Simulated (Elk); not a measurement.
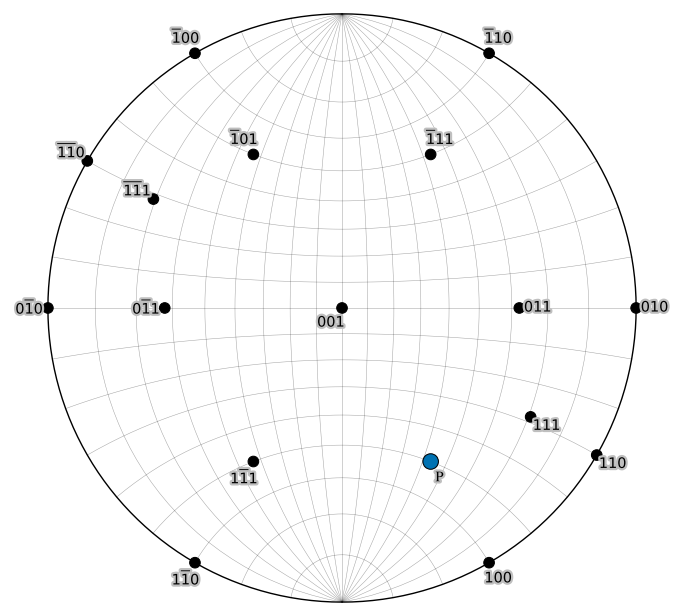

Stereographic projection of plane normals (upper hemisphere) centred on (0 0 1). Crystal: AgI, a calculation's input that goes back to an entry of the Crystallography Open Database (an earlier step may have relaxed or displaced it). The drawing is computed from the coordinates (standard cell, symmetry found to 0.002 Å).

a = 4.580 Å, b = 4.580 Å, c = 7.510 Å, α = 90.00°, β = 90.00°, γ = 120.00°.

**Index the pole marked P.**

P is (1 0 1), in four indices (1 0 −1 1), 62.2° from the centre.

**What is the angle between the normals of (0 −1 0) and (0 1 1), and what are their d_hkl = 1/|g|?**

152.2°; d = 3.966 Å and 3.507 Å.

The run behind this (4 atoms in its input) took 2.6 min of wall time on one thread (processor not recorded).
